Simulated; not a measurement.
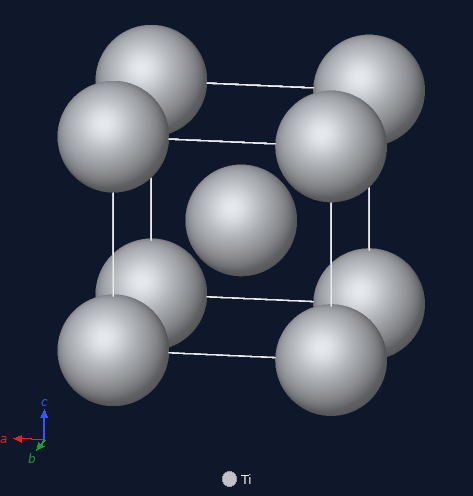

A spheres-only rendering, viewed from a general direction. The wireframe shows the conventional unit cell.

Cell constants: a = 3.282 Å, b = 3.282 Å, c = 3.282 Å, α = 90.00°, β = 90.00°, γ = 90.00°.

Question: How many atoms are there in one cell?

Answer: 2 (titanium), counting shared atoms by their share.

Question: Which of the 230 space groups is it?

Answer: Im-3m (No. 229), with Ti on 2a.

Question: Which prototype does it follow?

Answer: Body-centred cubic (W type).

The initial geometry was a measured structure from the Crystallography Open Database. Earlier steps of the study, as a rule a relaxation of our own, may have changed the cell and positions, so they can lie some per cent off the listed ones. It was run through an electronic-structure code as a DFT input.

At this level of theory the run's own cell isn't at rest (stretched, at -7 GPa), so its distances can differ from those at equilibrium, the more so the softer the solid.

Timing: a run of the PBEsol single point behind this (8 atoms in its input) took 14 s of wall time on 2 threads of Intel Xeon Platinum 8259CL (Skylake/Cascade Lake), with a peak memory of 0.67 GiB. The host was shared with other jobs. The program was a development build.
